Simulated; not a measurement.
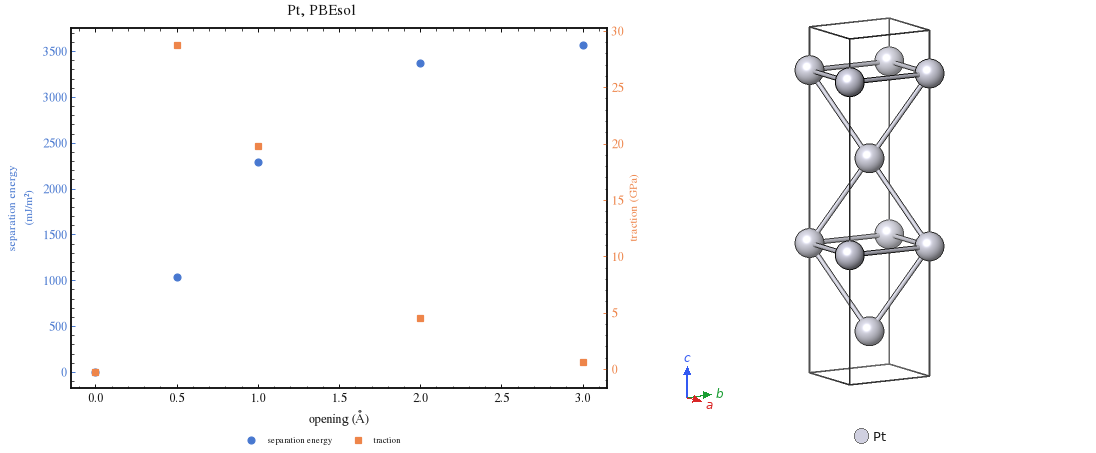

How it was computed, with an electronic-structure code: rigid opening of a crystal across a plane by lengthening cell vector c along the normal, one cut a cell, unrelaxed, by plane-wave density functional theory with PAW datasets, free energies less that of the undisturbed cell; scalar-relativistic. Level: PBEsol, no spin polarisation.

| setting | value |
| --- | --- |
| wave cutoff | 420 eV |
| k mesh | 23×23×7 |
| occupations | Gaussian |
| smearing width | 0.15 eV |
| k shift | (0, 0, 0) (mesh steps) |
| start | relaxed |
| height of the cut | 0 (fraction of cell vector c) |

The given structure:
```xyz
4
Lattice="-1.5605 1.5605 -1.5605 -1.5605 -1.5605 1.5605 0.0000 6.2419 6.2419" Properties=species:S:1:pos:R:3 pbc="T T T"
Pt    0.0000    5.4616    5.4616
Pt   -1.5605    0.7802    0.7802
Pt    0.0000    2.3407    2.3407
Pt   -1.5605    3.9012    3.9012
```

Separation energy and traction against opening for Pt, space group Im-3m (No. 229). The cell is drawn beside the plot.

The separation energy rises from 0.0 mJ/m² at opening 0.0 Å to 3571.2 mJ/m² at 3.0 Å. The traction goes from −0.26 GPa at opening 0.0 Å to 0.64 GPa at 3.0 Å, not monotonically, with a high of 28.78 GPa at 0.5 Å.

Time and hardware: 5 of the runs behind this (PBEsol single point; inputs of 4 atoms) took 27 to 42 s of wall time each (median 31 s), on 2 threads of Arm Neoverse V2. Launch command: `dft run input.yaml --threads 2 --pin off --max-ram 5120MiB --backend cpu --events-out ev --progress --plain --runs-dir out`. The hosts were shared with other jobs. The program was a development build.
